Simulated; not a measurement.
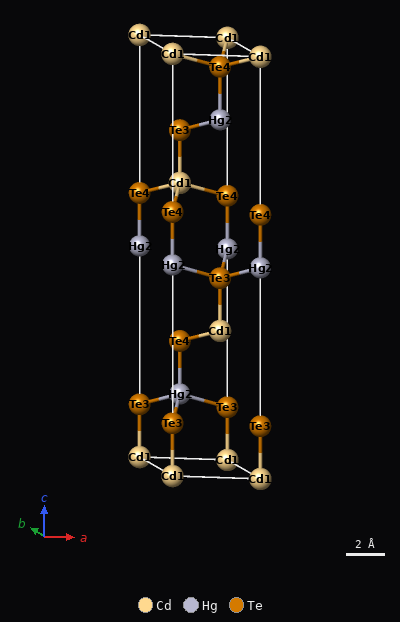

The structure (ball-and-stick view of the cell 3 times as large as that of the calculation, set on its symmetry axes, seen slightly off an axis; atoms are numbered from 1 in the order of the input).

CdHgTe2: band-structure calculation

CdHgTe2 (R3m, 4 atoms in the cell), computed with DFT HSE06, scalar-relativistic, plane waves, PAW, no spin polarisation (unnamed code).

The structure derives from a Materials Project entry. Figures and captions count atoms from 1; the log counts them from 0 in places.

**What the program printed**
```
Warning: output.stress: scf.convergence.dr2_threshold = 1e-7 eV (the SCF's general default) is looser than the 4e-10 eV advised for a printed stress (1e-10 eV for each atom of the cell: 4). What an SCF threshold leaves in a stress goes as its square root, and in the free energy as the threshold itself, and one threshold admits the most on a small cell: of the crystals measured, under no hybrid functional and no lock of the moments, on runs that ended without the residual-converged pass, on stresses that held no estimate of that error, the worst erred by over 100 MPa in a component at 1e-7 eV an atom and by under 5 at 1e-10. Set scf.convergence.dr2_threshold to 4e-10 eV or tighter. The threshold is an SCF's pass mark: one that does not reach it within its budget of iterations ends unconverged, or closes short of it on a stop that the run arms, and scf.convergence.dr2_threshold's page says what that costs each kind of run
Warning: output.stress: scf.exx.energy_threshold = 1e-6 eV is looser than the 4e-8 eV advised for a stress under a hybrid functional (1e-8 eV for each atom of the cell: 4). Every SCF of the exchange loop can meet its threshold on dr2 while the loop round them stops early: no threshold on dr2 bounds what that leaves in the stress. Set scf.exx.energy_threshold to 4e-8 eV or tighter. The threshold is the loop's pass mark: a loop that does not reach it within its budget of cycles ends unconverged, and scf.exx.energy_threshold's page has the law
basis.fft_grid_basis auto: the FFT boxes are laid along the combinations [[1, 0, -1], [0, 1, -1], [0, 0, 1]] of the cell's own vectors, 4.695, 4.695 and 8.118 Å long. The dense box has 32×32×60 points. Along the cell's own vectors, as sized, it would have 60×60×60, 3.52 times as many. Of the 6 symmetry operations that the crystal satisfies within crystal.symmetry.tolerance (time reversal apart; of a slab, those that keep its plane) the dense box along the cell's own vectors carries 6, and the one as laid loses 4 of those. basis.fft_grid_basis: typed keeps the cell's own vectors: state it where this run's energies or levels are differenced outside the engine with another run's, or held beside a run that keeps those vectors.
Engine: dft, x86_64-unknown-linux-gnu
Pseudopotentials: kind: paw
Pseudopotential: Cd, paw, valence charge 20, recommended cutoff 420 eV (normal), Cd.paw
Pseudopotential: Hg, paw, valence charge 20, recommended cutoff 420 eV (normal), Hg.paw
Pseudopotential: Te, paw, valence charge 16, recommended cutoff 420 eV (normal), Te.paw
Functional definition: HSE06
  parameter a = 0.25
  parameter omega = 0.11/bohr
  exchange = pbe_x - a*pbe_x_sr(omega) + a*exact_x_sr(omega)
  correlation = pbe_c
Crystal: 4 atoms, lattice volume = 146.059 Å³
Basis set: ecut = 420 eV, 2881 PW (Γ), FFT grids on a1−a3, a2−a3, a3, exchange–correlation on 64×64×120 points (8 copies of the dense FFT grid, shifted against one another)
Bands: 44, of which v1, the nominal top of the filled ones, is band 36 counted from 1 (35 counted from 0)
Symmetry: 6 space group operations
Space group: R3m (ITA 160), of the structure as read, at distance tolerance 5.3e-5 Å
k-points: 32 of 216 (time reversal used)
Non-local potential: Cd, projectors of the file, l = 0: 3, l = 1: 2, l = 2: 2, l = 3: 1
Non-local potential: Hg, projectors of the file, l = 0: 3, l = 1: 2, l = 2: 2, l = 3: 1
Non-local potential: Te, projectors of the file, l = 0: 2, l = 1: 2, l = 2: 2, l = 3: 2
PAW form: soft (Blöchl's): semilocal exchange-correlation on the pseudo side does not see the compensation charge
PAW frozen core: Cd, regenerated for the run's functional, and the local potential with it (the file was generated under x = pbe(κ = 0.804, μ = 0.2195149727645171), c = pbe(β = 0.06672455060314922))
PAW frozen core: Hg, regenerated for the run's functional, and the local potential with it (the file was generated under x = pbe(κ = 0.804, μ = 0.2195149727645171), c = pbe(β = 0.06672455060314922))
PAW frozen core: Te, regenerated for the run's functional, and the local potential with it (the file was generated under x = pbe(κ = 0.804, μ = 0.2195149727645171), c = pbe(β = 0.06672455060314922))
PAW one-centre angular grid: Cd, 590 points (default); XC on 64 Gauss nodes
PAW one-centre angular grid: Hg, 590 points (default); XC on 64 Gauss nodes
PAW one-centre angular grid: Te, 590 points (default); XC on 64 Gauss nodes
Initial density: superposition of atomic densities (neutral atoms: chi_scale 0, normalization atom), corrected by the library's trained network
Initial wavefunctions: pseudopotential atomic-orbital guess
Functional: x = pbe(κ = 0.804, μ = 0.2195149727645171), c = pbe(β = 0.06672455060314922), warm-up for x = pbe(κ = 0.804, μ = 0.2195149727645171) + 0.25 (exact − pbe) at short range (hse, ω = 0.20786987370883472 Å⁻¹), c = pbe(β = 0.06672455060314922); HSE06 as pw.x's `hse` composes it (authors' and Libxc's form: `xc: wpbeh`)
SCF iter   1: F=—  HF=-36029.071633 eV  |F-HF|=—  |Δ(HF+E_count)|=         —  Δρ=1.95e-3  dr2=8.08e-3  ethr=1.77e-3  ⟨swp⟩=9.2  Hψ=6050  notcnv=0
preconditioner: auto → none  [insulator: Δε(μ)=0.531 eV  Ē_g=10.672 eV  σ=0.100 eV  W_gap=0.74  n_scr=28 (ndim 8)  ℏωp=18.4 eV  f_vac=0.206  D(μ)=0.19/eV (n_scr^D=0)]
iter 2 solved again at ethr=7.25e-7 eV; its pass at ethr=1.12e-5 eV (dr2=5.22e-4 eV) is discarded
SCF iter   2: F=—  HF=-36029.070485 eV  |F-HF|=—  |Δ(HF+E_count)|=   1.15e-3  Δρ=4.49e-4  dr2=5.31e-4  ethr=7.25e-7  ⟨swp⟩=3.1  Hψ=6255  notcnv=0  defer=1
SCF iter   3: F=—  HF=-36029.070650 eV  |F-HF|=—  |Δ(HF+E_count)|=   1.65e-4  Δρ=2.28e-4  dr2=2.01e-4  ethr=7.25e-7  ⟨swp⟩=3.9  Hψ=3333  notcnv=0  defer=1
SCF iter   4: F=—  HF=-36029.070701 eV  |F-HF|=—  |Δ(HF+E_count)|=   5.10e-5  Δρ=1.09e-4  dr2=2.18e-5  ethr=2.79e-7  ⟨swp⟩=3.1  Hψ=2764  notcnv=0  defer=1
SCF iter   5: F=—  HF=-36029.070746 eV  |F-HF|=—  |Δ(HF+E_count)|=   4.44e-5  Δρ=5.30e-5  dr2=6.82e-6  ethr=3.02e-8  ⟨swp⟩=3.2  Hψ=2912  notcnv=0
SCF iter   6: F=—  HF=-36029.070758 eV  |F-HF|=—  |Δ(HF+E_count)|=   1.24e-5  Δρ=1.80e-5  dr2=4.87e-7  ethr=9.48e-9  ⟨swp⟩=3.1  Hψ=2958  notcnv=0
SCF iter   7: F=—  HF=-36029.070761 eV  |F-HF|=—  |Δ(HF+E_count)|=   2.59e-6  Δρ=6.10e-6  dr2=4.60e-8  ethr=6.76e-10  ⟨swp⟩=3.5  Hψ=3231  notcnv=0
SCF iter   8: F=—  HF=-36029.070761 eV  |F-HF|=—  |Δ(HF+E_count)|=   3.20e-7  Δρ=1.66e-6  dr2=3.99e-9  ethr=6.39e-11  ⟨swp⟩=3.9  Hψ=3419  notcnv=0
SCF iter   9: F=-36029.070761 eV  HF=-36029.070761 eV  |F-HF|=9.02e-10  |Δ(HF+E_count)|=   1.79e-8  Δρ=4.63e-7  dr2=3.22e-10  ethr=5.54e-12  ⟨swp⟩=3.9  Hψ=3215  notcnv=0
SCF 1 converged in 9 iterations: F = -36029.070761 eV  dr2 = 3.22e-10
  greatest PAW one-centre occupation: 1.000 electrons in one spin orbital (limit 2), on the Hg atom at site 1 (counted from 0), in its partial waves of l = 0
Initial density: handed on by an earlier stage of this run
Initial wavefunctions: those handed on with the density
Functional: x = pbe(κ = 0.804, μ = 0.2195149727645171) + 0.25 (exact − pbe) at short range (hse, ω = 0.20786987370883472 Å⁻¹), c = pbe(β = 0.06672455060314922); HSE06 as pw.x's `hse` composes it (authors' and Libxc's form: `xc: wpbeh`)
Exchange kernel: α = 0.2500, screened, ω = 0.2079 Å⁻¹, Wigner–Seitz truncation, v(0) = 1046.9223 eV·Å³, q-mesh 6×6×6, nearest image of the exchange supercell L = 28.17 Å, pair-density grid 27×27×54, without the augmentation charges, whose exchange is taken in its separable form by FFT convolution over the k-point mesh (the finest that the files' search goes to), smooth part of the exact exchange by density-matrix convolution
Frozen-core exchange: fock
iter 1 solved again at ethr=5.11e-5 eV; its pass at ethr=1.00e-1 eV (dr2=3.68e-2 eV) is discarded
SCF iter   1: F=—  HF=-36045.171925 eV  |F-HF|=—  |Δ(HF+E_count)|=         —  Δρ=6.14e-3  dr2=3.80e-2  ethr=5.11e-5  ⟨swp⟩=5.2  Hψ=6977  notcnv=0
preconditioner: auto → none  [insulator: Δε(μ)=0.345 eV  Ē_g=12.393 eV  σ=0.100 eV  W_gap=0.98  n_scr=28 (ndim 8)  ℏωp=18.4 eV  f_vac=0.204  D(μ)=0.01/eV (n_scr^D=0)]
SCF iter   2: F=—  HF=-36045.161350 eV  |F-HF|=—  |Δ(HF+E_count)|=   1.06e-2  Δρ=2.41e-3  dr2=5.78e-3  ethr=4.80e-5  ⟨swp⟩=3.0  Hψ=3056  notcnv=0
SCF iter   3: F=—  HF=-36045.179921 eV  |F-HF|=—  |Δ(HF+E_count)|=   1.86e-2  Δρ=1.70e-3  dr2=2.33e-3  ethr=4.82e-6  ⟨swp⟩=4.0  Hψ=3411  notcnv=0
SCF iter   4: F=—  HF=-36045.179484 eV  |F-HF|=—  |Δ(HF+E_count)|=   4.38e-4  Δρ=5.10e-4  dr2=2.27e-4  ethr=3.05e-6  ⟨swp⟩=3.0  Hψ=2834  notcnv=0
SCF iter   5: F=—  HF=-36045.179880 eV  |F-HF|=—  |Δ(HF+E_count)|=   3.96e-4  Δρ=2.22e-4  dr2=1.68e-4  ethr=2.55e-7  ⟨swp⟩=3.8  Hψ=3436  notcnv=0  defer=4
SCF iter   6: F=—  HF=-36045.179855 eV  |F-HF|=—  |Δ(HF+E_count)|=   2.54e-5  Δρ=9.21e-5  dr2=6.63e-5  ethr=2.28e-7  ⟨swp⟩=3.9  Hψ=3059  notcnv=0
SCF iter   7: F=-36045.179836 eV  HF=-36045.179839 eV  |F-HF|=3.83e-6  |Δ(HF+E_count)|=   1.53e-5  Δρ=3.09e-5  dr2=8.17e-6  ethr=8.64e-8  ⟨swp⟩=3.0  Hψ=2731  notcnv=0
SCF 2 stopped early in 7 iterations: F = -36045.179836 eV  dr2 = 8.17e-6
  Residual-converged pass: ⟨swp⟩=4.1  Hψ=4292  notcnv=0  max |occ|·‖R‖ = 6.5e-6 eV (tolerance 6.7e-6 eV)  dr2=7.74e-6  dr2_onsite=9.14e-8  max |Δocc| = 1.3e-11
  greatest PAW one-centre occupation: 1.001 electrons in one spin orbital (limit 2), on the Hg atom at site 1 (counted from 0), in its partial waves of l = 0
hybrid outer 1: dexx = +2.220e-2 eV, tail = 1.69e-4 eV
Exchange kernel: α = 0.2500, screened, ω = 0.2079 Å⁻¹, Wigner–Seitz truncation, v(0) = 1046.9223 eV·Å³, q-mesh 6×6×6, nearest image of the exchange supercell L = 28.17 Å, pair-density grid 27×27×54, without the augmentation charges, whose exchange is taken in its separable form by FFT convolution over the k-point mesh (the finest that the files' search goes to), smooth part of the exact exchange by density-matrix convolution
Frozen-core exchange: fock
SCF iter   1: F=—  HF=-36045.180128 eV  |F-HF|=—  |Δ(HF+E_count)|=         —  Δρ=5.19e-5  dr2=3.02e-6  ethr=1.18e-6  ⟨swp⟩=5.9  Hψ=3299  notcnv=0
preconditioner: auto → none  [insulator: Δε(μ)=0.440 eV  Ē_g=12.343 eV  σ=0.100 eV  W_gap=1.00  n_scr=28 (ndim 8)  ℏωp=18.4 eV  f_vac=0.206  D(μ)=0.00/eV (n_scr^D=0)]
SCF iter   2: F=—  HF=-36045.180127 eV  |F-HF|=—  |Δ(HF+E_count)|=   4.98e-7  Δρ=1.90e-5  dr2=4.44e-7  ethr=4.00e-9  ⟨swp⟩=3.9  Hψ=3786  notcnv=0
SCF iter   3: F=—  HF=-36045.180127 eV  |F-HF|=—  |Δ(HF+E_count)|=   7.89e-8  Δρ=4.76e-6  dr2=1.23e-7  ethr=4.19e-10  ⟨swp⟩=3.0  Hψ=3139  notcnv=0
SCF iter   4: F=—  HF=-36045.180128 eV  |F-HF|=—  |Δ(HF+E_count)|=   6.24e-7  Δρ=4.65e-6  dr2=9.43e-8  ethr=3.74e-11  ⟨swp⟩=5.0  Hψ=4596  notcnv=0  defer=15
SCF iter   5: F=—  HF=-36045.180128 eV  |F-HF|=—  |Δ(HF+E_count)|=   2.56e-8  Δρ=7.09e-7  dr2=1.37e-9  ethr=3.74e-11  ⟨swp⟩=4.0  Hψ=3259  notcnv=0  defer=1
SCF iter   6: F=—  HF=-36045.180128 eV  |F-HF|=—  |Δ(HF+E_count)|=   6.72e-9  Δρ=6.12e-7  dr2=1.26e-9  ethr=2.85e-12 (applied; sched 1.00e-12)  ⟨swp⟩=4.0  Hψ=3550  notcnv=0
SCF iter   7: F=-36045.180128 eV  HF=-36045.180128 eV  |F-HF|=0.00e0  |Δ(HF+E_count)|=  3.93e-10  Δρ=1.40e-7  dr2=2.98e-11  ethr=2.33e-12 (applied; sched 1.00e-12)  ⟨swp⟩=3.1  Hψ=2852  notcnv=0
SCF 3 converged in 7 iterations: F = -36045.180128 eV  dr2 = 2.98e-11
  Residual-converged pass: ⟨swp⟩=4.0  Hψ=3520  notcnv=0  max |occ|·‖R‖ = 2.6e-7 eV (tolerance 2.7e-7 eV)  dr2=2.96e-11  dr2_onsite=1.71e-12  max |Δocc| = 2.0e-15
```

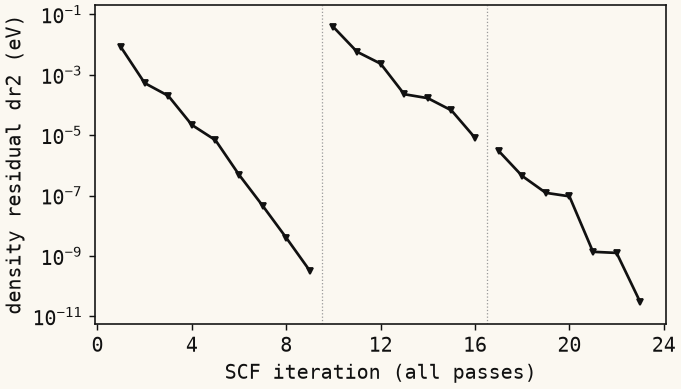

Convergence of the self-consistent field: density residual dr2 against the SCF iteration. The run starts with a semilocal functional; after that each stretch between dotted lines is one SCF of the hybrid functional between two exact rebuilds of the exchange operator by the outer loop. Early passes are stopped at a loose threshold. The passes take 9, 7 and 7 iterations.

```
hybrid outer 2: dexx = +1.053e-6 eV, tail = 4.69e-8 eV, Δε = 2.71e-3 eV (about 7.25e-5 eV left of the loop's levels), ΔF = 6.34e-3 eV/Å (tail 8.89e-4)
NSCF: frozen V_eff on 31 k-points
hybrid SCF converged: 2 outer / 14 inner (+9 warm-up), last move |dexx| = 1.05e-6 eV, tail = 4.69e-8 eV
Stability not checked: this state was not tested for a lower state beside it, because the functional holds exact exchange (a hybrid, or Hartree-Fock), whose exchange loop this test does not read (fock_operator; see scf.lower_state_search)
Free energy (F): -36045.180128 eV
Frozen-core exchange: fock
Harris-Foulkes:  -36045.180128 eV  (|F-HF|=0.00e0)
Internal energy: -36045.180121 eV  (E = F + TS)
E sigma→0 (E₀):  -36045.180125 eV
Entropy (-TS):   -0.000007 eV (-0.002 meV/atom)
Fermi energy:    6.809151 eV
--- Per-component energies (eV) ---
  E_band       = -1796.035850
  E_kinetic    = 1467.031755
  E_local      = -10548.590247  (includes V_loc(G=0)·N_el)
  E_nonlocal   = -513.565572
  E_hartree    = 5208.320873
  E_xc         = -515.475674
  E_vxc        = -548.454960  (∫ρ·V_xc dr)
  E_exx        = -256.174263  (= α·E_x^exact, valence–valence)
  E_paw        = -23242.878778  (= ΣΔE_a)
  E_vpaw       = -1556.753223  (= ΣTr[D̂ρ^β])
  E_aug_tail   = 0.000577  (compensation charges beyond the density's cutoff)
  E_ewald      = -7641.053277
  E_core_change = -2.795517  (= ΣΔE_core)
  E_smearing   = -0.000007  (= −TS)
  E_closure    = 0.000000  (closes the sum)
  Σ components = -36045.180128   (vs F -36045.180128, Δ=0.00e0)
--- Forces (eV/Å), atoms counted from 1 ---
  atom   1  Cd     0.00000000     0.00000000    -0.00756100
  atom   2  Hg     0.00000000    -0.00000000     0.01504288
  atom   3  Te     0.00000000    -0.00000000     0.04974596
  atom   4  Te     0.00000000     0.00000000    -0.05710410
  max |Σ_I F_I| component: 1.24e-4 eV/Å
--- Stress (GPa, compression-positive) ---
       -1.201010       0.000000       0.000000
        0.000000      -1.201010       0.000000
        0.000000       0.000000      -1.223794
  P = ⅓ Tr σ = -1.2086 GPa (-12.086 kbar)
--- Band table (eV; the first three rows and the last of 32) ---
  k-point 0: bands = ["-112.6112", "-100.8713", "-60.5910", "-60.5891", "-60.5891", "-59.8073", "-59.8073", "-59.8058", "-32.0037", "-32.0037", "-31.9807", "-31.9807", "-31.9801", "-31.8734", "-31.8625", "-31.8625", "-31.8444", "-31.8444", "-5.5819", "-5.1361", "-3.0741", "-3.0741", "-2.8872", "-2.8872", "-2.8451", "-1.2171", "-1.2171", "-0.8516", "-0.8485", "-0.8485", "1.7131", "5.6972", "5.6972", "6.5605", "6.5794", "6.5794", "7.0196", "8.6491", "11.8580", "11.8580", "11.8731", "12.5225", "12.5225", "14.2829"]
  k-point 1: bands = ["-112.6112", "-100.8713", "-60.5910", "-60.5891", "-60.5891", "-59.8073", "-59.8072", "-59.8058", "-32.0038", "-32.0037", "-31.9807", "-31.9807", "-31.9801", "-31.8734", "-31.8625", "-31.8625", "-31.8444", "-31.8443", "-5.4799", "-5.1006", "-3.0564", "-3.0324", "-2.8984", "-2.8860", "-2.8033", "-1.1817", "-1.1735", "-0.8849", "-0.8474", "-0.7959", "1.8266", "4.7112", "4.8471", "5.4874", "6.1979", "6.2424", "8.5032", "9.6319", "11.3591", "12.0701", "12.3905", "12.4174", "13.1031", "14.1282"]
  k-point 2: bands = ["-112.6112", "-100.8713", "-60.5910", "-60.5891", "-60.5890", "-59.8072", "-59.8070", "-59.8058", "-32.0038", "-32.0036", "-31.9807", "-31.9806", "-31.9801", "-31.8733", "-31.8625", "-31.8625", "-31.8444", "-31.8442", "-5.2552", "-5.0470", "-3.0238", "-2.9599", "-2.9024", "-2.8799", "-2.6829", "-1.1165", "-1.0615", "-0.8916", "-0.8351", "-0.6919", "1.8218", "3.1646", "3.9323", "5.1450", "5.4137", "5.5389", "9.4087", "10.1137", "11.2312", "12.1444", "13.0224", "13.3957", "14.1410", "14.1843"]
  k-point 31: bands = ["-112.6112", "-100.8713", "-60.5910", "-60.5891", "-60.5891", "-59.8073", "-59.8073", "-59.8058", "-32.0037", "-32.0037", "-31.9807", "-31.9807", "-31.9801", "-31.8734", "-31.8625", "-31.8625", "-31.8444", "-31.8444", "-5.4390", "-5.2739", "-3.0733", "-3.0733", "-2.8980", "-2.8865", "-2.8865", "-1.2198", "-1.2198", "-1.0539", "-0.8492", "-0.8492", "3.2047", "3.9424", "5.9322", "5.9322", "6.2693", "6.2693", "8.2364", "9.0086", "12.2770", "12.3673", "12.3673", "12.4993", "12.4993", "12.5576"]
--- Löwdin populations: 4 sites ---
  site symbol       q [e]
     0     Cd     18.8232
     1     Hg     18.9938
     2     Te     16.8322
     3     Te     16.9297
  spilling = 0.005849 (of n_electrons = 72.000000)
```

**File populations.tsv**
```
# site	symbol	l	j	q
# orbitals = lowdin
# n_electrons = 72.000000
# spilling = 0.005849
0	Cd	0_4S	-	1.997092
0	Cd	0_5S	-	0.837533
0	Cd	1_4P	-	5.999416
0	Cd	2_4D	-	9.989117
1	Hg	0_5S	-	1.993390
1	Hg	0_6S	-	1.026492
1	Hg	1_5P	-	5.999216
1	Hg	2_5D	-	9.974730
2	Te	0_5S	-	1.917056
2	Te	1_5P	-	4.915611
2	Te	2_4D	-	9.999490
3	Te	0_5S	-	1.902987
3	Te	1_5P	-	5.027278
3	Te	2_4D	-	9.999439
```

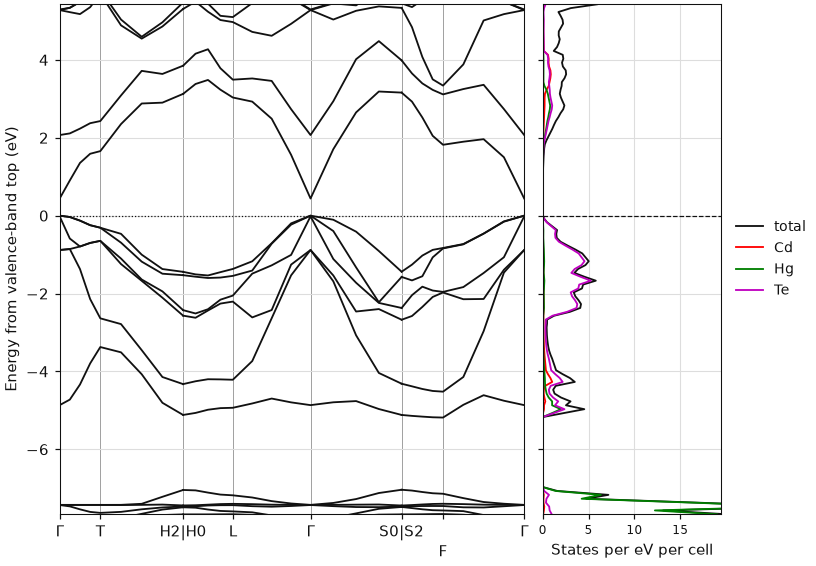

Band structure along Γ–T–H2|H0–L–Γ–S0|S2–F–Γ and density of states (projected on Löwdin-orthogonalised atomic shells), with energies from the valence-band top. There is a gap of 0.44 eV on this path, direct, at Γ.

This output came from the following input.

**Input**
```yaml
crystal:
  lattice:
    - [2.3473191863, 1.355225364, 7.6523169201]
    - [-2.3473191863, 1.355225364, 7.6523169201]
    - [0.0, -2.7104507281, 7.6523169201]
  atoms:
    - { symbol: Cd, position: [0.9997156682, 0.9997156682, 0.9997156682] }
    - { symbol: Hg, position: [0.4999959475, 0.4999959475, 0.4999959475] }
    - { symbol: Te, position: [0.1247752137, 0.1247752137, 0.1247752137] }
    - { symbol: Te, position: [0.6255131706, 0.6255131706, 0.6255131706] }
basis:
  ecutwfc: 420
kpoints:
  mp_grid: { grid: [6, 6, 6] }
  band_path:
    path:
      - [[0.0, 0.0, 0.0], [-0.5, -0.5, -0.5], [-0.5, -0.18757627, -0.81242373]]
      - [[-0.18757627, 0.18757627, -0.5], [0.0, 0.0, -0.5], [0.0, 0.0, 0.0], [0.0, 0.34378814, -0.34378814]]
      - [[-0.34378814, 0.0, -0.65621186], [-0.5, 0.0, -0.5], [0.0, 0.0, 0.0]]
    npoints: 4
hamiltonian:
  xc: hse06
scf:
  occupations: { method: gaussian, width: 0.1 }
output:
  forces: true
  stress: true
  eigenvalues: true
  populations: true
  dos: { projected: true, de: 0.02 }
  bader: false
```

Command:
```bash
dft run input.yaml --threads 2 --pin off --max-ram 5120MiB --backend cpu --events-out ev --progress --plain --runs-dir out
```

**Key numbers**

| quantity | value |
| --- | --- |
| outcome | converged |
| space group (tolerance 0.01 Å) | R3m (160) |
| electrons treated | 72 |
| free energy | −36045.1801 eV |
| Fermi energy | 6.809 eV |
| gap on the k-point mesh | 0.44 eV |
| gap on the band path | 0.44 eV |
| pressure | −1.21 GPa |
| largest force (length of the vector) | 0.057 eV/Å |
| hardware | 2 threads of Intel Xeon (Granite Rapids), 32 GiB of memory available, shared host |
| wall time | 19 min (CPU time 37 min) |
| peak memory | 4.3 GiB |

**Remarks**

The program warns: the exchange loop's threshold is looser than advised for the stress; the SCF threshold is looser than advised for the printed stress. Spin–orbit coupling is left out, which matters for Hg.
